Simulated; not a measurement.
# Mending a single-point calculation on SnO2

System: SnO2 (6 atoms in the cell).
Method of run A: DFT PBE, scalar-relativistic, plane waves, PAW, PAW set soft_1.

The structure derives from a Materials Project entry. Text and figures count atoms from 1; the logs count them from 0 in places.

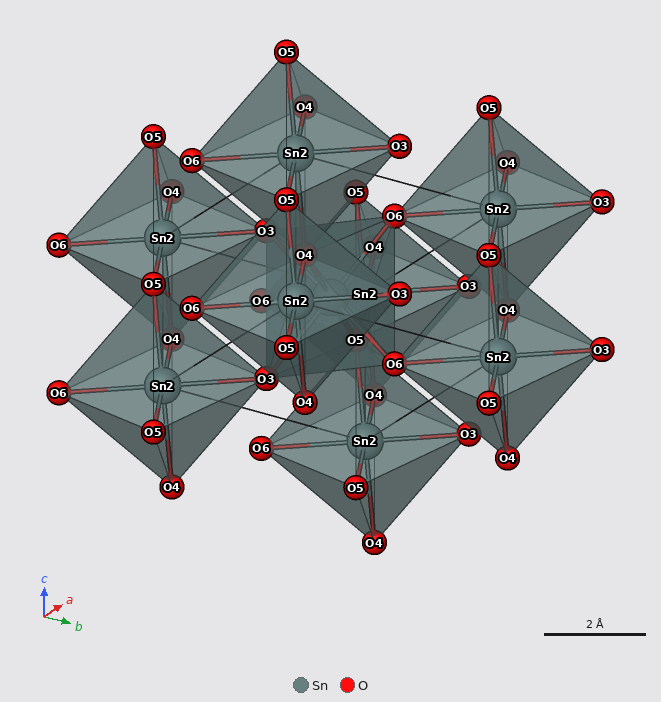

Fig. 1: The structure as given in the input (polyhedral view of the cell of the calculation, seen at an oblique angle; polyhedra are completed across the faces of the cell; atoms are numbered from 1 in the order of the input). An atom can appear more than once, as a periodic image.

The input, run A:
```yaml
crystal:
  lattice:
    - [4.8277932898, 0.0, 0.0]
    - [0.0, 4.8278069739, 0.0]
    - [0.0, 0.0, 3.2379014683]
  atoms:
    - { symbol: Sn, position: [0.5, 0.5, 0.5] }
    - { symbol: Sn, position: [0.0, 0.0, 0.0] }
    - { symbol: O, position: [0.2942685581, 0.318932677, 0.0] }
    - { symbol: O, position: [0.7942685581, 0.181067323, 0.5] }
    - { symbol: O, position: [0.2057314419, 0.818932677, 0.5] }
    - { symbol: O, position: [0.7057314419, 0.681067323, 0.0] }
basis:
  ecutwfc: 520.0
kpoints:
  mp_grid: { grid: [6, 6, 8] }
hamiltonian:
  xcs: pbe
  pseudopotentials: { kind: paw, paw: { folder: soft_1 } }
scf:
  occupations: { method: gaussian, width: 0.05 }
  max_iter: 50
output:
  forces: true
  eigenvalues: true
  stress: true
```

Command:
```bash
dft run input.yaml --threads 2 --pin off --max-ram 4096MiB --backend cpu --events-out ev --progress --plain --runs-dir out
```

Hardware: 2 threads of Arm Neoverse N1, 98 GiB of memory available, shared host.

Output (run A):
```
Error: YAML parse error: error: line 18 column 3: unknown field `xcs`, expected one of xc, dispersion, noncollinear_xc, pseudopotentials, hubbard, deformation_potential_offset, integrals
  --> <input>:18:3
   |
16 |   mp_grid: { grid: [6, 6, 8] }
17 | hamiltonian:
18 |   xcs: pbe
   |   ^ unknown field `xcs`, expected one of xc, dispersion, noncollinear_xc, pseudopotentials, hubbard, deformation_potential_offset, integrals
19 |   pseudopotentials: { kind: paw, paw: { folder: soft_1 } }
20 | scf:
   |
```

What should be changed in this input?

The input was spoiled on purpose: a misspelt key (`hamiltonian.xc`). The program refused the input: “YAML parse error: error: line 18 column 3: unknown field `xcs`, expected one of xc, dispersion, noncollinear_xc, pseudopotentials, hubbard, deformation_potential_offset, integrals --> <input>:18:3 | 16 | mp_grid: { grid: [6, 6, 8] } 17 | hamiltonian: 18 | xcs: pbe | ^ unknown field `xcs`, expected one of xc, …”

A run of the same system that converges differs from this input as follows (lines with − go, lines with + come):
```diff
-  xcs: pbe
+  xc: pbe
-  max_iter: 50
```

Output, shortened to warnings, some set-up lines, iterations and results (run B):
```
Basis set: ecut = 520 eV, 1973 PW (Γ), exchange–correlation on 72×72×50 points (8 copies of the dense FFT grid, shifted against one another)
Symmetry: 8 space group operations
k-points: 80 of 288
Initial density: superposition of atomic densities (chi_scale 0.1, normalization cell, long waves kept (reshape's long-wave potential 0.00 eV rms))
[...]
SCF iter   1: F=—  HF=-14318.836186 eV  |F-HF|=—  |Δ(HF+E_count)|=         —  Δρ=7.43e-2  dr2=3.23e0  ethr=3.10e-3  ⟨swp⟩=6.1  Hψ=12376  notcnv=0  defer=2
SCF iter   2: F=—  HF=-14318.257228 eV  |F-HF|=—  |Δ(HF+E_count)|=   5.79e-1  Δρ=3.71e-2  dr2=8.02e-1  ethr=3.10e-3  ⟨swp⟩=3.0  Hψ=5613  notcnv=0  defer=147
SCF iter   3: F=—  HF=-14318.143641 eV  |F-HF|=—  |Δ(HF+E_count)|=   1.14e-1  Δρ=6.07e-3  dr2=2.31e-2  ethr=1.54e-3  ⟨swp⟩=2.8  Hψ=4555  notcnv=0  defer=147
SCF iter   4: F=—  HF=-14318.151382 eV  |F-HF|=—  |Δ(HF+E_count)|=   7.74e-3  Δρ=1.00e-3  dr2=5.15e-4  ethr=4.45e-5  ⟨swp⟩=2.5  Hψ=4273  notcnv=0  defer=72
SCF iter   5: F=—  HF=-14318.152330 eV  |F-HF|=—  |Δ(HF+E_count)|=   9.48e-4  Δρ=1.58e-4  dr2=2.65e-5  ethr=9.91e-7  ⟨swp⟩=2.1  Hψ=3784  notcnv=0  defer=72
SCF iter   6: F=—  HF=-14318.152580 eV  |F-HF|=—  |Δ(HF+E_count)|=   2.51e-4  Δρ=5.86e-5  dr2=2.24e-6  ethr=5.11e-8  ⟨swp⟩=2.0  Hψ=4534  notcnv=0  defer=72
SCF iter   7: F=—  HF=-14318.152581 eV  |F-HF|=—  |Δ(HF+E_count)|=   5.29e-7  Δρ=1.08e-5  dr2=1.08e-7  ethr=4.30e-9  ⟨swp⟩=2.0  Hψ=4478  notcnv=0  defer=72
SCF iter   8: F=-14318.152581 eV  HF=-14318.152581 eV  |F-HF|=4.21e-9  |Δ(HF+E_count)|=   7.34e-8  Δρ=1.88e-6  dr2=2.75e-9  ethr=1.92e-10  ⟨swp⟩=10.6  Hψ=11126  notcnv=0
SCF 1 converged in 8 iterations: F = -14318.152581 eV  dr2 = 2.75e-9
SCF converged after 8 iterations
Free energy (F): -14318.152581 eV
Harris-Foulkes:  -14318.152581 eV  (|F-HF|=4.21e-9)
Internal energy: -14318.152581 eV  (E = F + TS)
E sigma→0 (E₀):  -14318.152581 eV
Fermi energy:    9.100700 eV
--- Per-component energies (eV) ---
  E_band       = -152.437864
  E_kinetic    = 1013.021145
  E_local      = -3262.057694  (includes V_loc(G=0)·N_el)
  E_nonlocal   = 500.586766
  E_hartree    = 1475.850786
  E_xc         = -534.790853
  E_vxc        = -522.490422  (∫ρ·V_xc dr)
  E_paw        = -9399.357606  (= ΣΔE_a)
  E_vpaw       = -833.199899  (= ΣTr[D̂ρ^β])
  E_aug_tail   = 0.001019  (compensation charges beyond the density's cutoff)
  E_ewald      = -4111.406143
  E_smearing   = -0.000000  (= −TS)
  E_closure    = -0.000000  (closes the sum)
  Σ components = -14318.152581   (vs F -14318.152581, Δ=0.00e0)
--- Forces (eV/Å), atoms counted from 1 ---
  atom   1  Sn     0.00000000     0.00000000     0.00000000
  atom   2  Sn     0.00000000    -0.00000000     0.00000000
  atom   3  O      0.05775608    -0.03375686     0.00000000
  atom   4  O      0.05775608     0.03375686     0.00000000
  atom   5  O     -0.05775608    -0.03375686     0.00000000
  atom   6  O     -0.05775608     0.03375686     0.00000000
  max |Σ_I F_I| component: 2.08e-17 eV/Å
--- Stress (GPa, compression-positive) ---
       -0.740614       0.000000       0.000000
        0.000000       0.212898       0.000000
        0.000000       0.000000      -0.286011
  P = ⅓ Tr σ = -0.2712 GPa (-2.712 kbar)
```

The two runs side by side:

| quantity | run A | run B |
| --- | --- | --- |
| outcome | refused | converged |
| free energy per atom (eV) | – | −2386.3588 |
| gap on the mesh (eV) | – | 0.77 |
| pressure (GPa) | – | −0.27 |
| volume per atom (Å³) | – | 12.58 |
| largest force (eV/Å) | – | 0.067 |
| SCF iterations | – | 8 |
| irreducible k-points | – | 80 |
| plane waves at Γ | – | 1973 |
